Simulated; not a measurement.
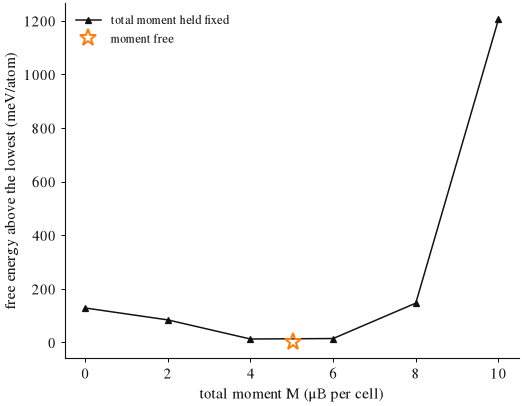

Fixed-spin-moment scan.
FeS (P6_3/mmc, 4 atoms in the cell); the program, DFT, LDA, PAW, plane waves, scalar-relativistic; cutoff 420 eV, 7×7×4 k-mesh, Gaussian smearing of 0.02 eV, collinear spins.

### What does the curve say about the magnetic state?

Among the held moments the energy is lowest at M = 4 μB. The best free run ends at M = 5.0 μB, at or below every held value. Antiparallel orders weren't tried, and these are the states found from these starts; lower ones may exist.

### How far does the point at M = 0 lie above the minimum?

About 130 meV/atom. That run is non-magnetic, so this is the energy of forming the moments, not the difference to an antiparallel order, which the scan doesn't reach.

Time and hardware: 8 timed runs behind this (inputs of 4 atoms) needed 1.4 to 5.2 s of wall time each (median 2.7 s), on 2 threads (processor not recorded). The program was a development build.
